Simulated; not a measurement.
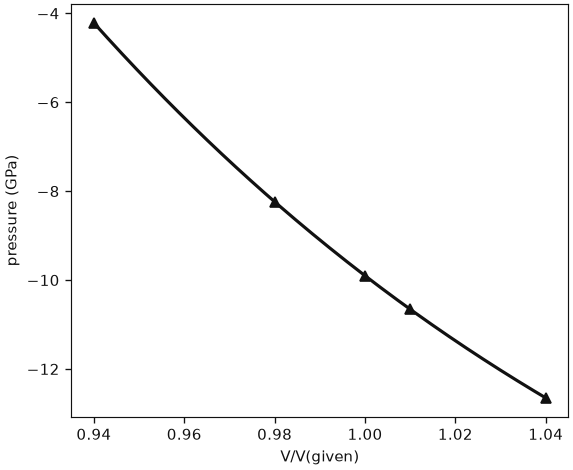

Plotted: pressure against V/V(given) for TiZn₃, space group Pm-3m (No. 221).

Cell as given: a = 3.932 Å, b = 3.932 Å, c = 3.932 Å, α = 90.00°, β = 90.00°, γ = 90.00°; 4 atoms.

Method: periodic Kohn-Sham DFT of a crystal at fixed atoms, scaled to the stated factor times the given cell; pressure positive in compression. Level: LDA.

method all-electron PAW; relativity scalar; k mesh 9×9×9; occupations Fermi–Dirac; smearing width 0.05 eV; nucleus Gaussian.

V(given) is 15.20 Å³/atom.

> How does the pressure vary with V/V(given)?

It falls from −4.215 GPa at V/V(given) 0.94 to −12.649 GPa at 1.04.

Keep in mind: no gap: field gradients move with the k mesh; the volumes run don't bracket the minimum of the energy, so any equilibrium value is extrapolated.

Timing: 5 timed runs behind this (inputs of 4 atoms) took 12 to 24 s of wall time each (median 14 s), on one thread of Arm Neoverse V1. The hosts were shared, so the times are rough. The program was a development build.
